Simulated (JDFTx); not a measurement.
AlPt$_{3}$

```yaml
crystal:
  lattice:
    - [3.88993, 0.00000, 0.00000]
    - [0.00000, 3.88993, 0.00000]
    - [0.00000, 0.00000, 3.88993]
  atoms:
    - { symbol: Pt, position: [0.50000, 0.00000, 0.50000] }
    - { symbol: Pt, position: [0.50000, 0.50000, 0.00000] }
    - { symbol: Pt, position: [0.00000, 0.50000, 0.50000] }
    - { symbol: Al, position: [0.00000, 0.00000, 0.00000] }
```

Space group Pm-3m; a structure from a database of computed crystals, not necessarily the ambient phase; computed pressure about −3 GPa in this cell.

All numbers below come from Kohn-Sham DFT of a periodic cell, PBEsol, PseudoDojo-SR-PBEsol-0.4.1-standard in JDFTx 1.7.0 (patched build).

Question: What will maps of the valence pseudo-density and electron localisation function show?

Answer: Al–Pt (2.75 Å): ρ at the midpoint is about 0.31 e/Å³; the ELF is about 0.40 at the midpoint.

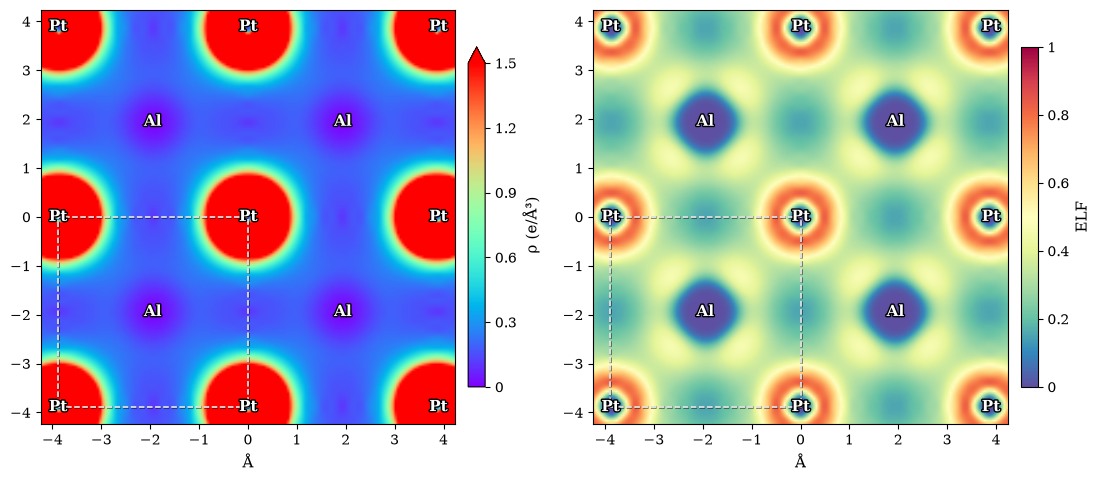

Computed valence pseudo-density and electron localisation function on the (001) plane of the conventional cell, in this order. 

The PBEsol single point behind this (4 atoms in its input) took 2.3 min of wall time on one thread of AMD EPYC 7R43 (Zen 3). The command was `jdftx -c 1 -i AlPt3.in -o AlPt3.out`. The host was shared, so the time is rough.
